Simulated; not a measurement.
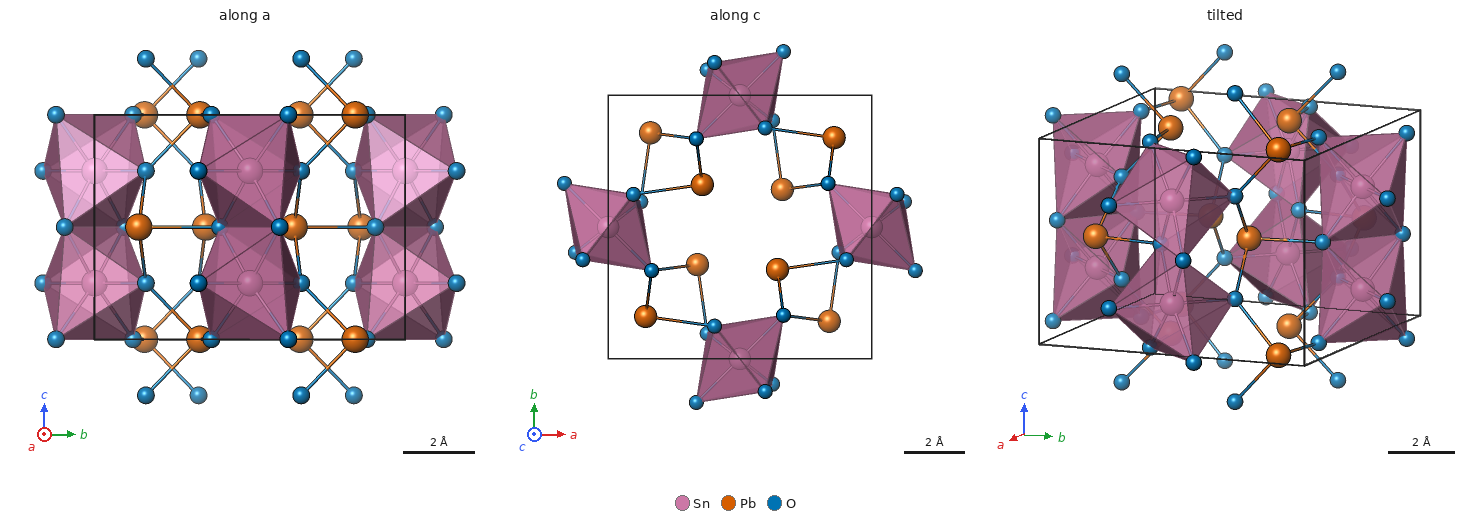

Drawn in the polyhedral manner and seen along the a axis, along the c axis and slightly off an axis. One conventional unit cell is framed, with atoms on its boundary repeated. Some atoms of the next cells are drawn as well.

The composition is SnPb2O4.

Q: Which atoms are bonded to Pb?

A: Three O in a trigonal pyramidal arrangement at about 2.2 to 2.3 Å.

Q: What are the neighbours of Sn?

A: Each Sn has six O in a distorted octahedral arrangement at about 2.1 Å.

Q: Describe the bonded network.

A: The bonds build a three-dimensional framework.

Q: Describe the polyhedral units and how they are joined.

A: The polyhedra are SnO6 octahedra; they share edges.

Starting structure: a structure listed in the Materials Project. Earlier steps of the study may have refined or changed the cell and positions. It went into a calculation with the program.

Time and hardware: the run behind this (28 atoms in its input) needed 56 s (wall time) on one thread of Intel Xeon Platinum 8488C (Sapphire Rapids). The host was shared with other jobs. The program was a development build.
